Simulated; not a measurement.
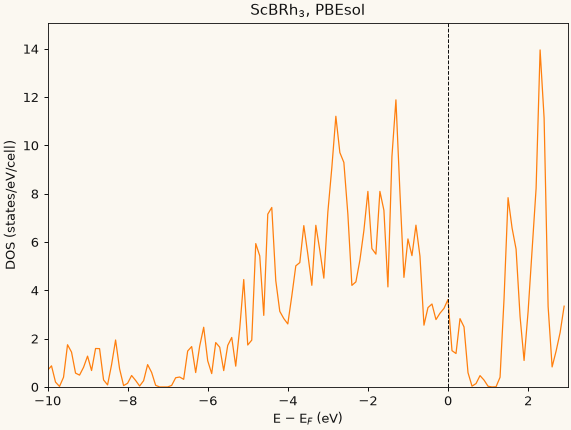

Density of states. Energies are counted from the Fermi level.

Calculation on ScBRh₃, space group Pm-3m, 5 atoms in the cell.

Level of theory: DFT PBEsol, scalar-relativistic, plane waves, PAW, no spin polarisation, 4×4×4 k mesh, 420 eV cutoff.

What is the density of states at the Fermi level?

It is a metal. The density of states at the Fermi level isn't well fixed here: it changes fast, and within 0.3 eV it runs from 1.4 to 3.6 per eV and cell.

The k mesh is coarse for this system.

Timing: the PBEsol single point behind this (5 atoms in its input) took 6.7 s of wall time on one thread (processor not recorded). The program was a development build.
